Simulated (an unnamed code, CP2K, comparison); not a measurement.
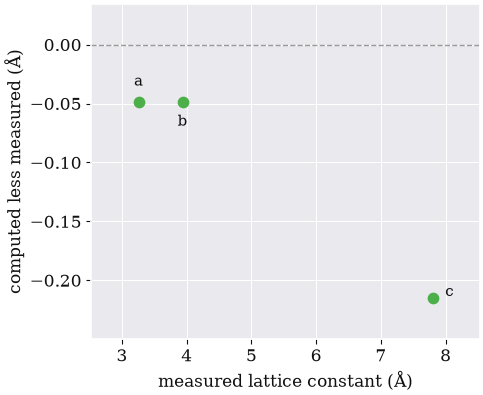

The picture above shows the comparison of calculated and measured values of the lattice constant for TiNCl (alpha form, FeOCl-type), space group Pmmn (No. 59). The deviations are plotted against the measured values.

Method: density functional and related methods for the ideal system with static nuclei, beside a published experiment (unnamed code).

method LDA; wave cutoff 420 eV; k mesh 8x8x4.

The measurement: diffraction, Rietveld refinement; powder.

### How well does the calculation follow the measurement?

The mean deviation, computed less measured, is −0.104 Å and the mean absolute deviation 0.104 Å; every computed value is too low.

### Which value is missed most?

The largest miss is that of c: 7.584 computed against 7.800 Å measured.

Notes kept with the whole set of runs made for this paper; some concern runs or levels that aren't shown here:
- Warning in the output of PBE+D3(BJ), cutoff lowered to 240 eV probe on 6×4×4, PBE+D3(BJ), cutoff lowered to 240 eV prerelax on 6×6×4, PBE+D3(BJ), cutoff lowered to 240 eV relax on 12×10×6, PBE+D3(BJ), cutoff lowered to 240 eV tight on 12×10×6: Warning: basis.ecutwfc = 240 eV is below the records' recommended 420 eV, and the density's cutoff is lower with it unless basis.ecutrho_ratio is high enough to keep the records' density cutoff: compare with a run at a higher cutoff
- Levels with a program named in square brackets are cheap methods (force fields, semi-empirical and tight-binding models, small bases), run as shipped; force fields were fitted by their makers to measured properties of such substances, so their agreement is no prediction.
- The dielectric-dependent PBE0 run 'scf' ended as timeout.
- The r2SCAN run 'dielectric' ended as timeout.
- Functionals with unscreened exact exchange ran on a coarse mesh, on which their gaps converge slowly.
- The levels marked 'coarse k mesh' or 'cutoff lowered' are unconverged on purpose, to show what the saving costs.
- The runs used are flagged as follows: the cutoff lies below the one recommended for the datasets (PBE+D3(BJ), cutoff lowered to 240 eV probe on 6×4×4, PBE+D3(BJ), cutoff lowered to 240 eV prerelax on 6×6×4, PBE+D3(BJ), cutoff lowered to 240 eV relax on 12×10×6, PBE+D3(BJ), cutoff lowered to 240 eV tight on 12×10×6).

The computed values:

```csv
value,computed lattice constant (Å),measured
b,3.889,3.937
a,3.207,3.255
c,7.584,7.800
```

Run times (inputs of 6 atoms), wall time, on 1 to 4 threads of various AMD EPYC, Arm Neoverse and Intel Xeon processors: PBE+D3(BJ) single point in the unnamed code (3 runs), 1.7 to 7.8 s each on 1 to 4 threads; PBE+D3(BJ) cell relaxation in the unnamed code (7 runs), 7.9 s to 16 min each on 1 to 4 threads; LDA cell relaxation in the unnamed code, 2.6 min on 2 threads; r2SCAN cell relaxation in the unnamed code, 2.9 min on 2 threads; PBE cell relaxation in the unnamed code, 5.1 min on 2 threads. Each time covers all that its run computed. The hosts were shared, and the unnamed code was a development build.
